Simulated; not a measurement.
**NaCoO$_{2}$: density, localisation and related maps**

The calculation's input:

```
crystal:
  lattice:
    - [1.432548644, 0.8270823452, 5.289041247]
    - [-1.432548644, 0.8270823452, 5.289041247]
    - [0.0, -1.6541646904, 5.289041247]
  atoms:
    - { symbol: Na, position: [0.1692540787, 0.1692540787, 0.1692540787] }
    - { symbol: Co, position: [0.9993222385, 0.9993222385, 0.9993222385] }
    - { symbol: O, position: [0.3955882357, 0.3955882357, 0.3955882357] }
    - { symbol: O, position: [0.603479447, 0.603479447, 0.603479447] }
kpoints:
  mp_grid: { grid: [6, 6, 6] }
hamiltonian:
  xc: hse06
scf:
  occupations: { method: fermi_dirac, width: 0.02 }
relax:
  f_tol: 0.005
  cell: {}
output:
  write_density: true
  write_potential: true
  elf: true
  volumetric_format: npy
```

Launched as:

```sh
dft run input.yaml --threads 2 --pin off --max-ram 2211MiB --backend cpu --events-out ev --progress --plain --runs-dir out
```

Below, planes, directions and counts refer to the conventional cell (a = 2.85 Å, b = 2.85 Å, c = 15.93 Å, α = 90.00°, β = 90.00°, γ = 120.00°).

The fields are those of the relaxed geometry.

Space group R3m; a structure from a database of computed crystals, not necessarily the ambient phase; started from the database structure prototype, which need not be the ambient phase; computed without spin polarisation.

The calculation used an electronic-structure code, DFT, HSE06, plane waves, PAW.

The density is the valence pseudo-density of a PAW calculation; it isn't the true density close to the nuclei.

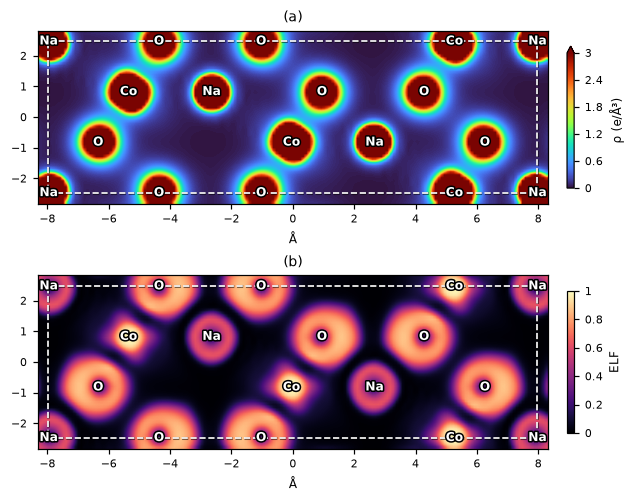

Figure 1. (a) valence charge density (pseudo); (b) ELF on the (110) plane of the conventional cell.

> Interpret the plot.

- The plane passes through Na, Co and O nuclei.
- Co–O (1.92 Å): ρ is about 0.7 e/Å³ halfway; the ELF peaks at about 0.85 in the valence shell of O, 0.7 Å from its nucleus, and is about 0.25 at the midpoint (no shared electron pair shows on this line).
- Na–O (2.31 Å): ρ at the midpoint is about 0.18 e/Å³; the ELF peaks at about 0.85 in the valence shell of O, 0.6 Å from its nucleus, and is about 0.10 at the midpoint; a largely ionic contact.
- Na–O (2.38 Å): ρ is about 0.16 e/Å³ halfway; the ELF is about 0.15 at the midpoint: a largely ionic contact.
- Between the atoms the lowest density in this plane is 0.01 e/Å³.
- The features right at Na and Co lie inside the PAW spheres, where the map follows smoothed inner orbitals and isn't to be read closely.

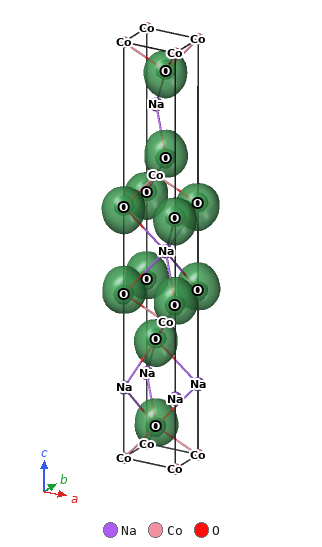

Figure 2. Isosurface of the electron localisation function at 0.7 (green), seen slightly off an axis. Only the valence region is drawn (cores and ρ < 0.01 e/Å³ removed). Sticks mark near contacts.

> What do the ELF domains correspond to?

The surface consists of six regions wrapped around O (the valence shell of each), counted in one cell of 12 atoms. Regions shared between cells count once.

> Does the calculation make it a metal, or give it a gap?

It is gapped, with a Kohn–Sham gap of 4.3 eV on the k-point mesh (the band edges may lie off the mesh, which would make the gap smaller).

Cost: the HSE06 relaxation behind this (4 atoms in its input) needed 62 s of wall time on 2 threads of AMD EPYC 9R45 (Zen 5), with a peak memory of 1.8 GiB. The host was shared, so the time is rough. The program was a development build.
